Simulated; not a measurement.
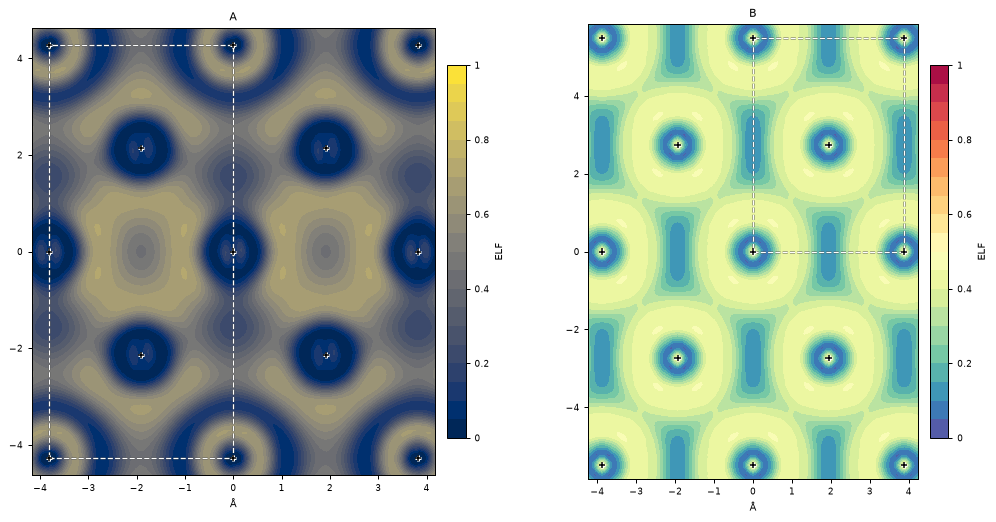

The ELF of 2 systems, each on a plane through atoms (crosses mark nuclei in the plane).

These are results of DFT r2SCAN, scalar-relativistic, plane waves, PAW, not measurements.

System 1: TiAl3, the (010) plane of the conventional cell. Space group I4/mmm; a cell that goes back to a database of computed crystals (as listed there, or changed since), not necessarily the ambient phase; computed without spin polarisation.

```yaml
crystal:
  lattice:
    - [3.82400, 0.00000, 0.00000]
    - [0.00000, 3.82400, 0.00000]
    - [0.00000, 0.00000, 8.56383]
  atoms:
    - { symbol: Ti, position: [0.00000, 0.00000, 0.00000] }
    - { symbol: Ti, position: [0.50000, 0.50000, 0.50000] }
    - { symbol: Al, position: [0.00000, 0.00000, 0.50000] }
    - { symbol: Al, position: [0.50000, 0.50000, 0.00000] }
    - { symbol: Al, position: [0.00000, 0.50000, 0.25000] }
    - { symbol: Al, position: [0.50000, 0.00000, 0.75000] }
    - { symbol: Al, position: [0.50000, 0.00000, 0.25000] }
    - { symbol: Al, position: [0.00000, 0.50000, 0.75000] }
```

System 2: Bi, the (011) plane of the conventional cell. Space group Im-3m; a structure from a database of computed crystals, not necessarily the ambient phase; changed on purpose from its base cell (volume × 0.94); computed pressure about 4 GPa in this cell; computed without spin polarisation.

```
Bi
1.0
     3.87954    0.00000    0.00000
     0.00000    3.87954    0.00000
     0.00000    0.00000    3.87954
Bi
2
Direct
  0.00000 0.00000 0.00000
  0.50000 0.50000 0.50000
```

### Which map belongs to which system?

Panel A is system 1, TiAl3: the plane holds Ti and Al. Ti–Al (2.87 Å): the ELF is about 0.40 at the midpoint. Panel B is system 2, Bi: the plane holds Bi. Bi–Bi (3.36 Å): the ELF is about 0.35 at the midpoint.

Wall times: r2SCAN single point, 8.9 s; r2SCAN cell relaxation (4 atoms), 2.6 min. They ran on one thread of Arm Neoverse V1. Launch command: `dft run input.yaml --threads 1 --pin off --max-ram 2560MiB --backend cpu --events-out ev --progress --plain --runs-dir out`. This isn't a like-for-like benchmark. The hosts were shared, and the program was a development build.
